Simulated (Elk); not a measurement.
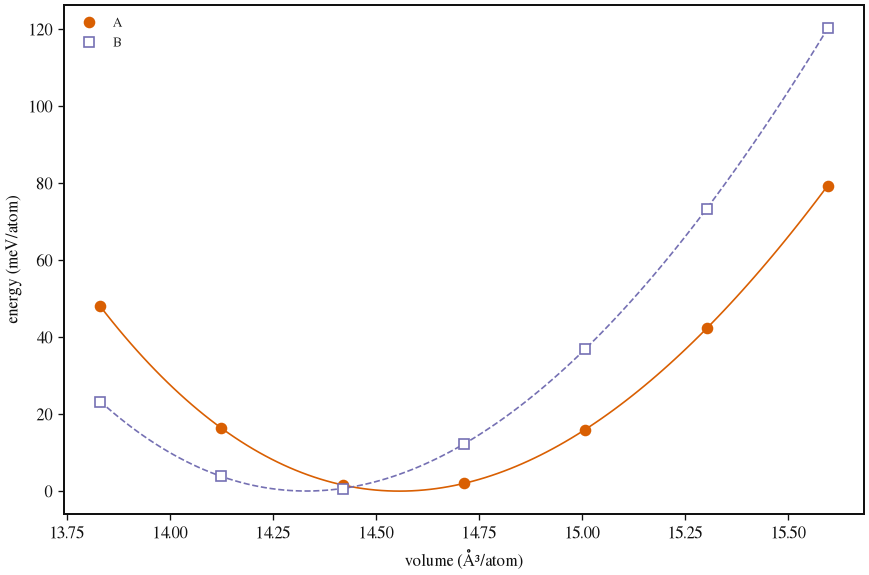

The figure compares two calculations of the energy against volume, each curve from its own zero. The first is for Re, space group P6_3/mmc (No. 194).

The cell holds 2 atoms.

How it was computed, with Elk 11.2.3 (patched build): all-electron LAPW DFT, no spin polarisation; energies at scaled volumes of the given cell, shape and fractions fixed, counted from the fit's minimum, third-order Birch-Murnaghan fit. Level: LDA.

- k mesh: 11×11×6
- occupations: Fermi–Dirac
- smearing width: 0.05 eV
- potentials: APW+lo converged
- program settings: rgkmax 10

In the second, the level changes from LDA to PBEsol.

Which of A and B is the second calculation, and what did the change do?

A. The equilibrium volume rises from 14.33 to 14.56 Å³/atom (+1.6 %) and the bulk modulus falls from 402 to 388 GPa (−3.5 %).

For both, limits of the calculation: the atomic fractions, and in a volume scan the shape, are frozen while scaling, which makes layered, chain and framework solids too stiff.

V0 and the bulk modulus come from third-order Birch–Murnaghan fits.

Wall time of the runs with 2 atoms in the input: LDA equation of state, 4.6 min on 4 threads of Arm Neoverse V2; PBEsol equation of state, 5.4 min on 4 threads of Arm Neoverse V1. Launch command: `OMP_NUM_THREADS=4 elk`. Each time covers all that its run computed. The hosts were shared with other jobs.
